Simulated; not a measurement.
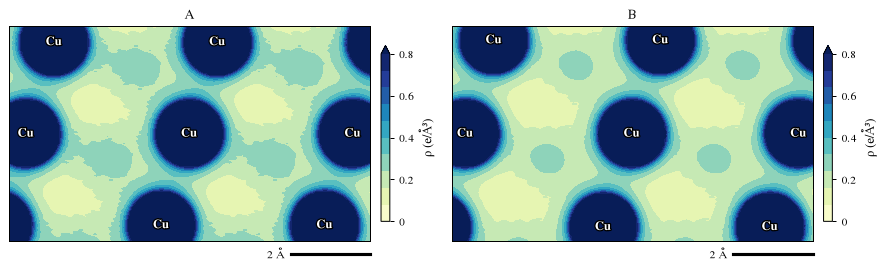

Cu. The valence electron density of two cells that differ in size, on the (001) plane of each (indices in the axes of the calculation cell), at one length scale and on one colour scale; one has 11.8 and the other 12.5 Å³ an atom.

Space group Cmcm; a cell that goes back to a database of computed crystals (as listed there, or changed since), not necessarily the ambient phase.

These are results of Kohn-Sham DFT of a periodic cell, HSE06, built-in PAW, not measurements.

In a PAW calculation such maps are meaningful between the atoms, not at the nuclei.

> Which panel shows the smaller cell, and what does the compression change?

Panel A is the smaller cell, by 6 % in volume. From the larger cell to the smaller, the shortest Cu–Cu contact goes from 2.47 to 2.42 Å, and the density at its midpoint from 0.28 to 0.31 e/Å³; the pressure goes from 1.0 to 9 GPa.

Run times: of two timed runs behind this (HSE06 single point; inputs of 2 atoms), the shorter took 22 s of wall time and the longer 23 s, on one NVIDIA H100 GPU, with 2 threads of AMD EPYC 7R13 (Zen 3). The hosts were shared, so the times are rough. The program was a development build.
